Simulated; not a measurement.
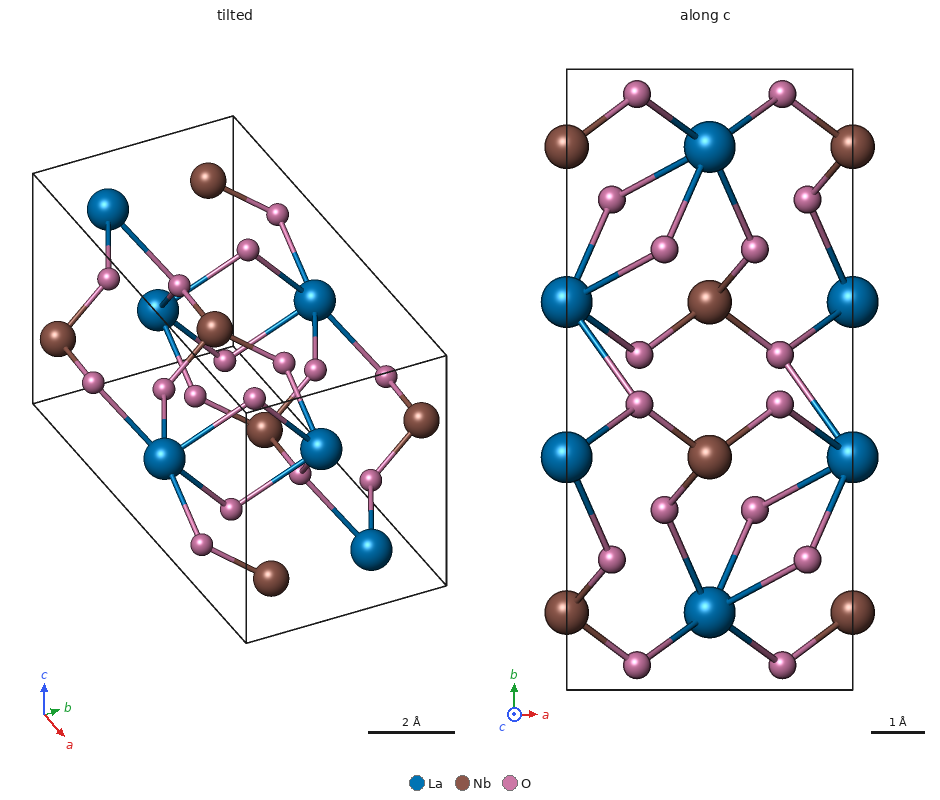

Structure drawing (ball-and-stick), viewed slightly off an axis and along the c axis. The frame is the conventional unit cell; atoms at its boundary are shown with their periodic copies.

The cell is given by a = 7.609 Å, b = 11.740 Å, c = 5.401 Å, α = 90.00°, β = 134.69°, γ = 90.00°.

**What composition does the cell have?**

LaNbO4. The cell holds 4 La, 4 Nb, 16 O, counting shared atoms by their share.

**State the lattice type.**

Base-centred monoclinic.

**Does the bonding give isolated units, chains, sheets or a framework?**

The bonds build a three-dimensional framework.

It goes back to a structure as deposited in the Crystallography Open Database. The cell was then strained or its atoms displaced on purpose. It was the input of a calculation with the program.

Cost: the PBE single point behind this (12 atoms in its input) needed 11 s (wall time) on 4 threads of Arm Neoverse V1, with a peak memory of 0.92 GiB. The host was shared with other jobs. The program was a development build.
